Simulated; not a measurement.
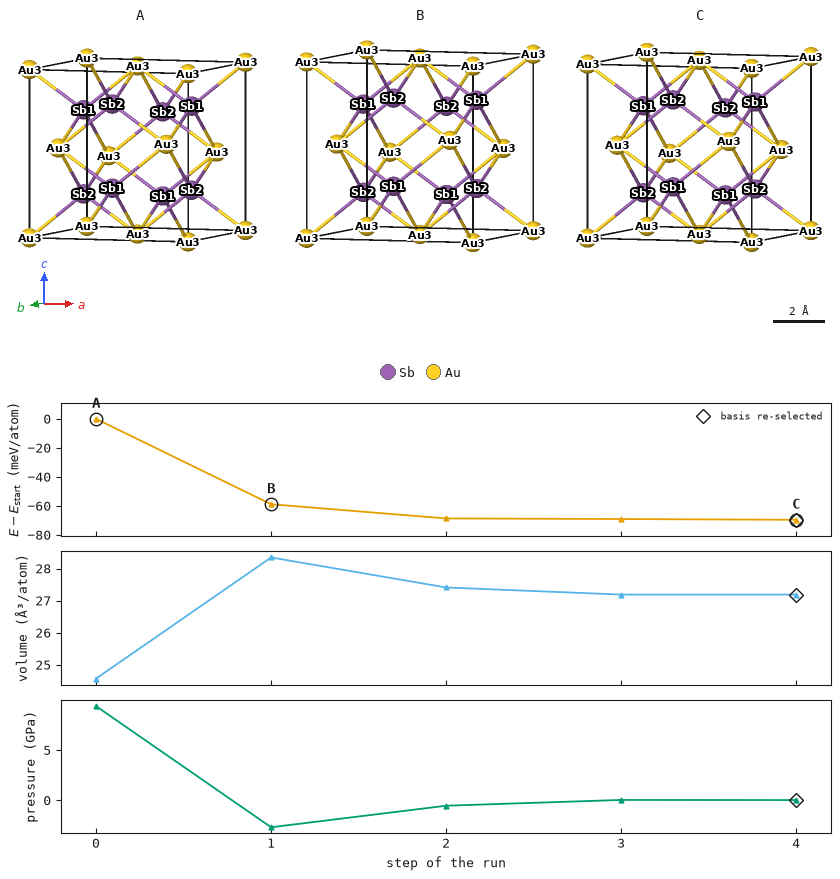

Frames of a relaxation of solid Sb₂Au (set up in Fm-3m) (coarse preliminary run), marked on the history of the run. Style: ball-and-stick. Shown: the conventional cell (4 times the calculation's cell), from a free direction. Lengths and directions refer to the drawn axes.

Level of theory: DFT PBE, scalar-relativistic, plane waves, PAW.

The input:
```yaml
crystal:
  lattice:
    - [0.0, 3.328, 3.328]
    - [3.328, 0.0, 3.328]
    - [3.328, 3.328, 0.0]
  atoms:
    - { symbol: Sb, position: [0.25, 0.25, 0.25] }
    - { symbol: Sb, position: [0.75, 0.75, 0.75] }
    - { symbol: Au, position: [0.0, 0.0, 0.0] }
basis:
  ecutwfc: 420
kpoints:
  mp_grid: { grid: [6, 6, 6] }
hamiltonian:
  xc: pbe
scf:
  occupations: { method: gaussian, width: 0.1 }
output:
  forces: true
  stress: true
  eigenvalues: true
relax:
  adjacent_minimum: "off"
  f_tol: 0.05
  max_steps: 70
  cell: { stress_tol: 0.5 }
```

Run as
```bash
dft run input.yaml --threads 2 --pin off --max-ram 5120MiB --backend cpu --events-out ev --progress --plain --runs-dir out
```

**What happens along the run?**

Over 3 accepted moves (4 points after the start) the energy falls by 69.6 meV per atom. All forces vanish by symmetry, so only the cell relaxes. Pressure: 9.37 GPa at the start and 0.03 GPa at the end. At 1 point the geometry stayed and the basis and grid were re-selected for the new cell (energy shift of 0.5 meV per atom at most each time). No atom moves by more than 0.005 Å relative to the cell. Cell: a = b = c 6.656 → 6.884 Å (+3.4 %). Volume +10.6 %. Near-neighbour distances that change, for instance: Sb1–Au3 2.882 → 2.981 Å. The space group stays Fm-3m (No. 225). Energy changes below include the shifts from bases selected anew. From step 0 to 1: volume +15.3 %, energy −58.8 meV per atom. From step 1 to 4: volume −4.1 %, energy −10.7 meV per atom.

```csv
step,"E − E(0), meV/atom","pressure, GPa","volume, Å³/atom",note
0,0.00,9.37,24.573,
1,-58.84,-2.68,28.345,
2,-68.63,-0.53,27.411,
3,-69.03,0.04,27.189,
4,-69.56,0.03,27.189,"same geometry, new basis"
```

Cost: the PBE cell relaxation behind this (3 atoms in its input) took 5.7 s of wall time on 2 threads of Arm Neoverse V2, with a peak memory of 0.38 GiB. The host was shared with other jobs. The program was a development build.
